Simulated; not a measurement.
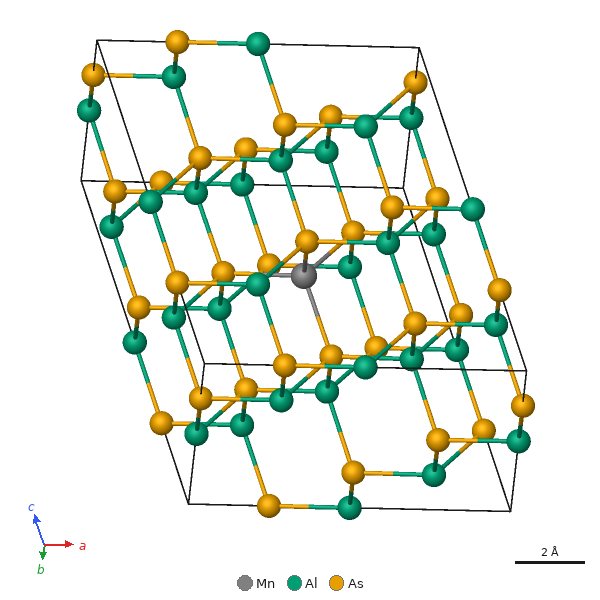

Drawn in the ball-and-stick manner and seen from a general direction. The lines enclose the supercell; boundary atoms appear with their images. The host is AlAs, in a cell of 32 sites, and the cell is neutral.

Where does the cell differ from the host, and how?

Answer. Manganese on an aluminium site (a substitutional impurity). It is bonded to four As in a tetrahedral arrangement at about 2.5 Å.

The calculation used an electronic-structure code, DFT PBE, scalar-relativistic, plane waves, PAW, with a cutoff energy of 420 eV, 2×2×2 k-mesh, Gaussian smearing of 0.01 eV, collinear spins.

Does the calculation give a net moment?

Answer. Yes, a net moment of 4.0 μB per cell in this solution.

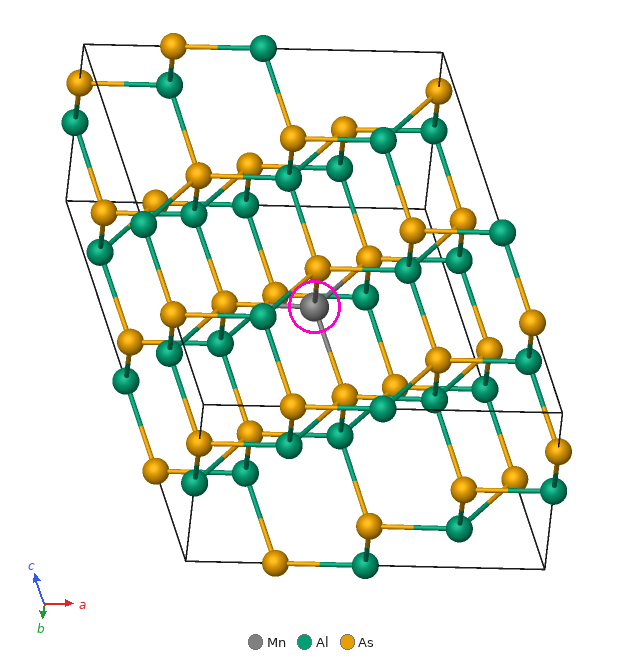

The same cell with a ring at the defect's site.

The atoms were relaxed in the host's cell with the program, DFT PBE, scalar-relativistic, plane waves, PAW.

Cost: the PBE relaxation behind this (32 atoms in its input) needed 1.8 min of wall time on 4 threads of Intel Xeon 6975P-C (Granite Rapids), with a peak memory of 3.1 GiB. The machine was shared, so the time is rough. The program was a development build.
